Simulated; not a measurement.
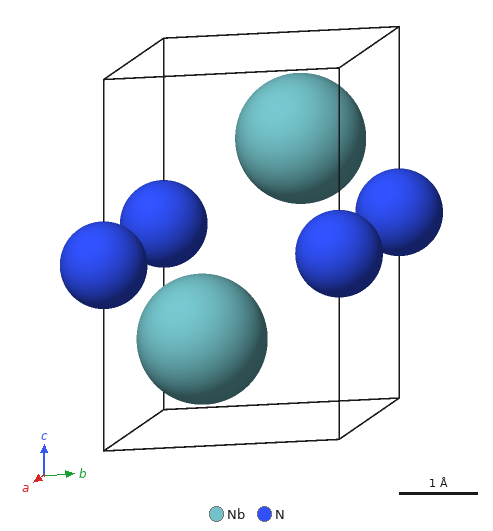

The image is a spheres-only drawing of a crystal, viewed slightly off an axis. Lines trace the edges of the simulation cell.

Here is the input:
```yaml
crystal:
  lattice:
    - [3.1417095947, -2.9e-09, 0.0]
    - [-1.5708547949, 2.7208003218, 0.0]
    - [0.0, 0.0, 4.845252726]
  atoms:
    - { symbol: Nb, position: [0.6666666667, 0.3333333333, 0.2535212656] }
    - { symbol: Nb, position: [0.3333333333, 0.6666666667, 0.7464787344] }
    - { symbol: "N", position: [0.0, 0.0, 0.5] }
basis:
  ecutwfc: 420
kpoints:
  mp_grid: { grid: [18, 18, 10] }
  band_path:
    path:
      - [[0.0, 0.0, 0.0], [0.5, 0.0, 0.0], [0.33333333, 0.33333333, 0.0], [0.0, 0.0, 0.0], [0.0, 0.0, 0.5], [0.5, 0.0, 0.5], [0.33333333, 0.33333333, 0.5], [0.0, 0.0, 0.5]]
      - [[0.5, 0.0, 0.5], [0.5, 0.0, 0.0]]
      - [[0.33333333, 0.33333333, 0.5], [0.33333333, 0.33333333, 0.0]]
    npoints: 14
hamiltonian:
  xc: pbe
scf:
  occupations: { method: gaussian, width: 0.1 }
  n_extra_bands: 7
output:
  forces: true
  stress: true
  eigenvalues: true
  populations: true
  dos: { projected: true, de: 0.02, nscf_kmesh: { grid: [22, 22, 12] } }
  bader: true
  write_density: true
  write_potential: true
  elf: true
  volumetric_format: npy
```
Run as:
```sh
dft run input.yaml --threads 1 --pin off --max-ram 2560MiB --backend cpu --events-out ev --progress --plain --runs-dir out
```

Setup: DFT PBE, scalar-relativistic, plane waves, PAW; a cutoff energy of 420 eV, an 18×18×10 k-point grid, Gaussian smearing of 0.1 eV, no spin polarisation.

Predict the Bader charges.

Nb +0.85 e; N -1.70 e.

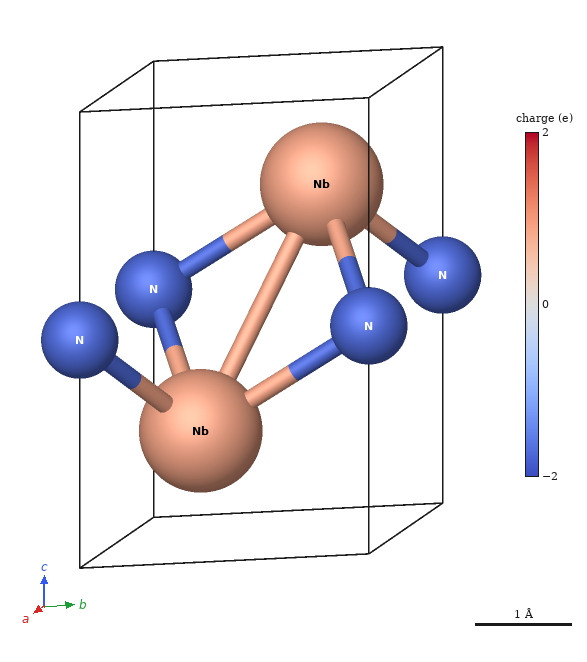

The atoms coloured by those charges.

The starting point was a structure listed in the Materials Project. Earlier steps of the study, as a rule a relaxation of our own, may have changed the cell and positions, so they can lie some per cent off the listed ones. It was run through an electronic-structure code as a DFT input.

Run time: the PBE single point behind this (3 atoms in its input) took 50 s of wall time on one thread of Arm Neoverse V2, with a peak memory of 0.59 GiB. The host was shared with other jobs. The program was a development build.
